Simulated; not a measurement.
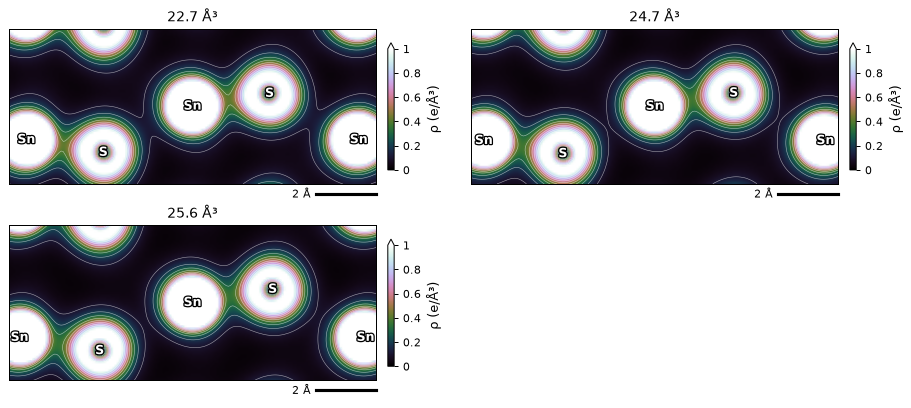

SnS. The valence electron density of cells scaled evenly to different volumes (given per atom above each panel), on the (010) plane of each (indices in the axes of the cell below), at one length scale and on one colour scale.

Level of theory: Kohn-Sham DFT of a periodic cell, rPW86-PBE, built-in PAW.

The density is the valence pseudo-density of a PAW calculation; it isn't the true density close to the nuclei.

The largest cell:

```
Sn S
1.0
    11.41966    0.00000    0.00000
     0.00000    4.06520    0.00000
     0.00000    0.00000    4.41900
Sn S
4 4
Direct
  0.88060 0.75000 0.88020
  0.61940 0.25000 0.38020
  0.38060 0.75000 0.61980
  0.11940 0.25000 0.11980
  0.14920 0.75000 0.52070
  0.35080 0.25000 0.02070
  0.64920 0.75000 0.97930
  0.85080 0.25000 0.47930
```

| volume (Å³/atom) | Sn–S contact in the plane (Å) | ρ at its midpoint (e/Å³) | pressure (GPa) | gap on the mesh (eV) | 
| --- | --- | --- | --- | --- |
| 22.74 | 2.573 | 0.424 | 10.8 | 0.85 | 
| 23.22 | 2.592 | ? | ? | ? | 
| 24.68 | 2.644 | 0.378 | 4.4 | 1.09 | 
| 25.64 | 2.679 | 0.357 | 2.1 | 1.17 | 

**Estimate the missing row, and compare with the calculation.**

Over the known rows ln ρ falls by 1.62 per Å of Sn–S distance (a least-squares line), which gives 0.411 e/Å³ at 2.592 Å; the calculation gives 0.412 e/Å³. For the pressure, a straight line in volume between the neighbouring rows gives 9.2 GPa; the calculation gives 9.0. For the gap on the mesh, a straight line in volume between the neighbouring rows gives 0.91 eV; the calculation gives 0.93.

Cost: 4 timed runs behind this (rPW86-PBE single point; inputs of 8 atoms) took 14 to 16 s of wall time each, on 2 threads of Arm Neoverse V1. Launch command: `dft run input.yaml --threads 2 --pin off --max-ram 5120MiB --backend cpu --events-out ev --progress --plain --runs-dir out`. The hosts were shared, and the program was a development build.
